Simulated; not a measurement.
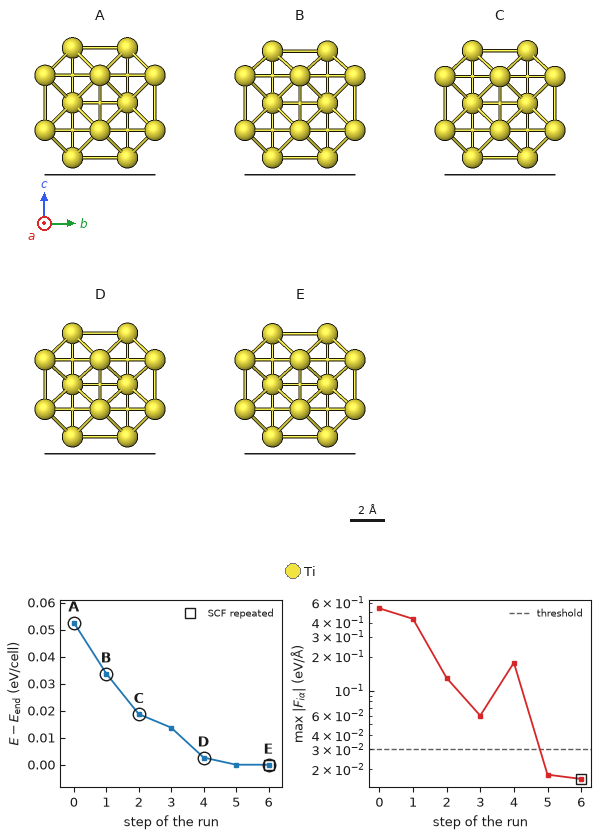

Frames of a constrained relaxation of a slab of composition Ti (cut from the Im-3m phase), marked on the history of the run. Style: ball-and-stick. Shown: the 2 × 2 repeat of the cell, outlined in the plane, without the vacuum, along the a axis.

Case: clean slab, lower half held. The slab is the (1 0 0) face of Ti. 2 atoms are held fixed.

Level of theory: DFT r2SCAN, scalar-relativistic, plane waves, PAW. Settings: plane-wave cutoff 500 eV; k-point mesh 9 × 9 × 1; occupations gaussian; smearing width 0.1 eV; no spin polarisation; dipole correction; atoms relaxed in a fixed cell; force threshold 0.03 eV/Å; at most 70 steps.

**What happens along the run?**

The energy falls by 52.6 meV per cell of the calculation in 5 accepted moves (6 points after the start). The largest force component left free by the constraints goes from 0.53 to 0.016 eV/Å. 1 step only repeated the SCF at the same geometry. A Ti atom moves most: 0.41 Å along the normal (−c). The cell stays as it was. Among the contacts that change: Ti–Ti 3.252 → 2.928 Å, Ti–Ti 3.252 → 2.998 Å, Ti–Ti 3.252 → 3.094 Å, Ti–Ti 2.816 → 2.724 Å. Cost: 86 s on 2 threads of Intel(R) Xeon(R) Platinum 8375C CPU @ 2.90GHz (Ice Lake), on a shared host, peak memory 1 GiB. From step 0 to 1: a Ti atom moves most (0.19 Å), energy −18.9 meV per cell of the calculation. From step 1 to 2: a Ti atom moves most (0.04 Å), energy −15.0 meV per cell of the calculation. From step 2 to 4: a Ti atom moves most (0.25 Å), energy −16.1 meV per cell of the calculation. From step 4 to 6: a Ti atom moves most (0.03 Å), energy −2.7 meV per cell of the calculation.
